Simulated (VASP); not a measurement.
System: rocksalt TlCl, space group Fm-3m (No. 225), 2 atoms in the primitive cell; cubic a = 6.439 Å. The share of short-range exact exchange is varied in a hybrid of HSE form (ω = 0.2 Å⁻¹). Level of theory: VASP PAW PBE potentials, release 64 (Tl_d, Cl), no spin polarisation, no spin-orbit coupling, 4×4×4 k mesh, 520 eV cutoff, Fermi-Dirac smearing of 0.05 eV; code VASP 6.6.1.

At 25 % the lowest conduction levels at the points plotted lie 3.20 eV (L), 5.34 eV (W), 5.92 eV (X) and 8.04 eV (Γ) above the valence top at L.

> How does each level move from 5 % to 50 %?

L rises by 1.41 eV, W rises by 1.67 eV, X rises by 1.64 eV and Γ rises by 2.03 eV. Straight lines have slopes of +0.31 at L, +0.37 at W, +0.36 at X and +0.45 at Γ (eV for each 10 % of exact exchange). The lowest is the one at L, over the whole range, so among these points the gap stays direct.

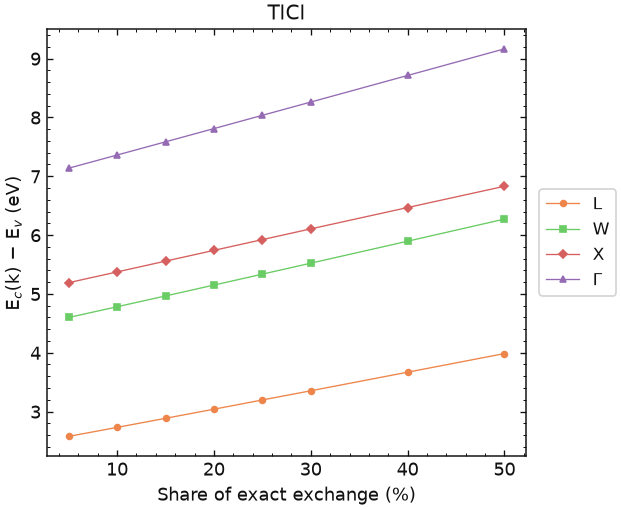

Lowest conduction level at each named k point, counted from the valence-band top at L.

| exact exchange | L (eV) | W (eV) | X (eV) | Γ (eV) |
| --- | --- | --- | --- | --- |
| 5 % | 2.58 | 4.60 | 5.19 | 7.14 |
| 10 % | 2.73 | 4.78 | 5.37 | 7.36 |
| 15 % | 2.89 | 4.97 | 5.56 | 7.59 |
| 20 % | 3.04 | 5.15 | 5.74 | 7.81 |
| 25 % | 3.20 | 5.34 | 5.92 | 8.04 |
| 30 % | 3.35 | 5.52 | 6.11 | 8.26 |
| 40 % | 3.67 | 5.90 | 6.47 | 8.71 |
| 50 % | 3.99 | 6.27 | 6.83 | 9.17 |

The k mesh is coarse, so the values aren't converged, least of all with exact exchange. The PAW data sets were made with another functional. Spin-orbit coupling is left out, which matters for Tl. The usual form of TlCl is CsCl-type. So large a share of exact exchange usually overstates gaps.

Timing: 8 timed runs behind this (inputs of 2 atoms) took 73 s to 1.9 min of wall time each (median 1.7 min), on one MPI rank of Intel Xeon 6975P-C (Granite Rapids). Launch command: `mpirun -np 1 vasp_std > vasp.out`. The hosts were shared with other jobs, which can slow a run.
